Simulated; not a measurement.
System: SiO₂, space group P4_32_12 (No. 96).

The given structure:
```
CELL_PARAMETERS angstrom
4.98158 0.00000 0.00000
0.00000 4.98158 0.00000
0.00000 0.00000 6.92070
ATOMIC_POSITIONS crystal
Si 0.19782 0.19782 0.00000
Si 0.30218 0.69782 0.75000
Si 0.69782 0.30218 0.25000
Si 0.80218 0.80218 0.50000
O 0.60871 0.73828 0.68115
O 0.39129 0.26172 0.18115
O 0.73828 0.60871 0.31885
O 0.23828 0.89129 0.93115
O 0.26172 0.39129 0.81885
O 0.10871 0.76172 0.56885
O 0.89129 0.23828 0.06885
O 0.76172 0.10871 0.43115
```

How it was computed, with an electronic-structure code: energy, stress and cell of a relaxed crystal along a series of strains, atoms and what the cell freedom names relaxed within the symmetry; stress is positive in compression; plane waves with PAW datasets, Γ-centred k mesh; energies extrapolated to zero smearing. Level: r2SCAN, no spin polarisation.

```json
{"setting": "wave cutoff", "value": "500 eV"}
{"setting": "k mesh", "value": "6×6×4"}
{"setting": "occupations", "value": "Gaussian"}
{"setting": "smearing width", "value": "0.02 eV"}
{"setting": "strain kind", "value": "isotropic"}
{"setting": "cell freedom", "value": "cell held, all vectors scaled"}
```

The stress yy equals the stress xx.

Describe the result: the energy change, stress zz, band gap and stress xx against strain. The strain takes the values −3.0, −1.5, 0.0, 1.5, 3.0 %.

The energy rises on both sides of the starting structure, which is therefore the lowest of these points. The energy change is 6.18 meV/atom at strain −3.0 % and 5.03 meV/atom at 3.0 %; the lowest computed point is at strain 0.0 % (0.00 meV/atom). The stress zz falls from 1.16 GPa at strain −3.0 % to −0.69 GPa at 3.0 %, and changes sign near 0.0 %. The band gap stays open and runs from 6.544 eV at strain −3.0 % to 6.157 eV at 3.0 %.

| strain (%) | energy change (meV/atom) | stress zz (GPa) | band gap (eV) | stress xx (GPa) |
| --- | --- | --- | --- | --- |
| −3.0 | 6.18 | 1.16 | 6.544 | 2.05 |
| −1.5 | 1.47 | 0.50 | 6.445 | 0.90 |
| 0.0 | 0.00 | 0.01 | 6.345 | 0.01 |
| 1.5 | 1.29 | −0.39 | 6.248 | −0.73 |
| 3.0 | 5.03 | −0.69 | 6.157 | −1.31 |

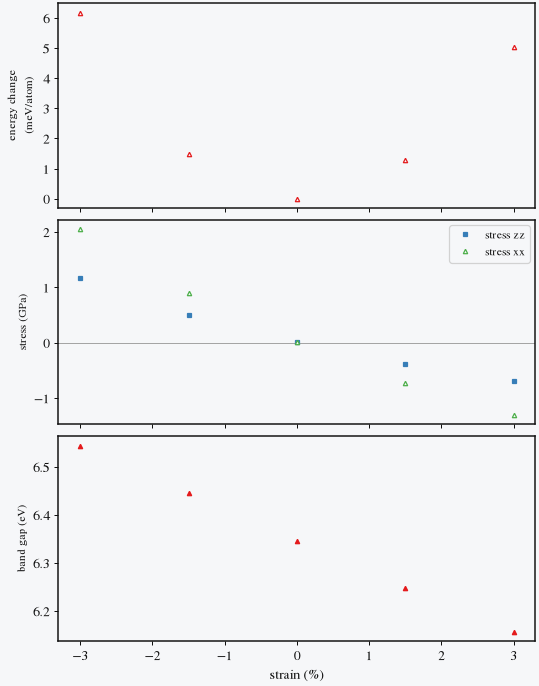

Wall times with 12 atoms in the input: r2SCAN single point, 18 s; r2SCAN relaxation (4 runs), 1.9 to 2.2 min each. They ran on 2 threads of Arm Neoverse V2. Launch command: `dft run input.yaml --threads 2 --pin off --max-ram 5120MiB --backend cpu --events-out ev --progress --plain --runs-dir out`. Each time covers all that its run computed. The hosts were shared with other jobs. The program was a development build.
